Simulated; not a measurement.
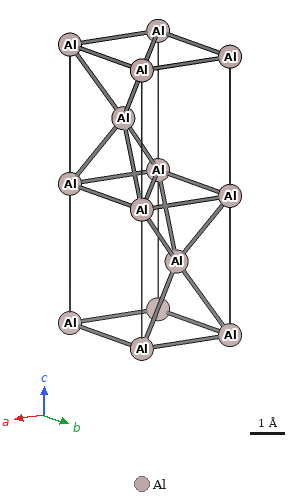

Phonons of solid Al relaxed at 5 GPa, space group P6₃/mmc (No. 194), at the zone centre. Style: ball-and-stick. Shown: the cell of the calculation, from a free direction.

The calculation used DFT LDA, scalar-relativistic, plane waves, PAW. (plane-wave cutoff 420 eV; k-point mesh 18 × 18 × 6; occupations fermi dirac; smearing width 0.15 eV; target pressure 5 GPa; no spin polarisation)

The frequencies depend somewhat on the k-mesh and the smearing.

Which optical modes does it have, at what frequencies, and is it stable there?

Answer. The calculation's cell holds 4 atoms, so there are 9 optical modes, in 6 levels. The optical modes span E₂u + E₂g + E₁u + B₁g + B₂u + A₂u. No level is unstable.

```tsv
level	symmetry	frequency (cm⁻¹)	activity
1	E₂u	96	silent
2	E₂g	125	Raman-active
3	E₁u	163	infrared-active
4	B₁g	248	silent
5	B₂u	251	silent
6	A₂u	356	infrared-active
```

In this calculation the crystal has no gap, so free carriers would screen its infrared response.

The displacement patterns (one member of each degenerate set):

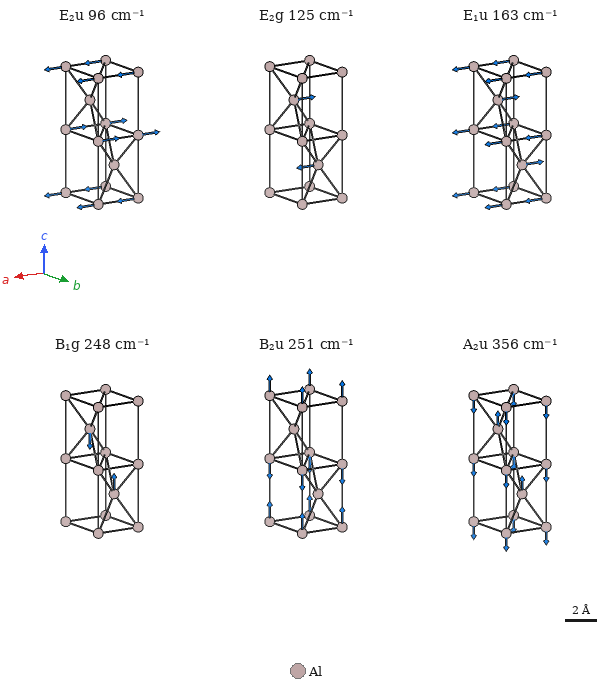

Time and hardware: the LDA phonon run behind this took 2.1 min (wall time) on one thread of Intel Xeon Platinum 8259CL (Skylake/Cascade Lake), with a peak memory of 1.5 GiB. The command was `dft run input.yaml --threads 1 --pin off --max-ram 3072MiB --backend cpu --events-out ev --progress --plain --runs-dir out`. The host was shared, and the program was a development build.
